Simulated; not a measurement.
AlGa3N4 (space group P-43m, No. 215). Coordinates: the input geometry of an electronic-structure calculation (not necessarily at equilibrium).

```
CELL_PARAMETERS angstrom
4.47169 0.00000 0.00000
0.00000 4.47169 0.00000
0.00000 0.00000 4.47169
ATOMIC_POSITIONS crystal
Al 0.00000 0.00000 0.00000
Ga 0.50000 0.50000 0.00000
Ga 0.50000 0.00000 0.50000
Ga 0.00000 0.50000 0.50000
N 0.75571 0.75571 0.24429
N 0.75571 0.24429 0.75571
N 0.24429 0.75571 0.75571
N 0.24429 0.24429 0.24429
```

Bonds are taken as Al–N below 2.1 Å and Ga–N below 2.2 Å. The graph is simplified in the usual way: terminal and isolated atoms are pruned, two-connected atoms become edges.

Derive the underlying net.

The result is a uninodal 4-connected, three-periodic net: Al, Ga and N are 4-connected nodes. It is the dia net, known from diamond, zinc blende and cristobalite. It is a single net, without interpenetration.

| node | links | point symbol | coordination sequence |
| --- | --- | --- | --- |
| Al, Ga and N | 4 | 6⁶ | 4 12 24 42 64 |

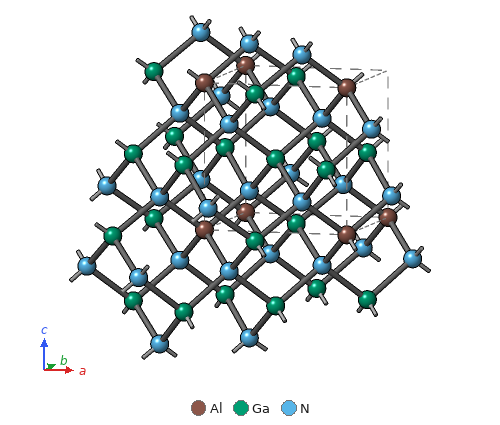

Nodes are coloured by element. Edges to nodes outside the piece are drawn as stubs.

The PBE single point behind this (16 atoms in its input) needed 1.6 s of wall time on 4 threads (processor not recorded). Command: `dft run input.yaml --threads 4 --pin off --max-ram 5120MiB --backend cpu --events-out ev --progress --plain --runs-dir out`. The program was a development build.
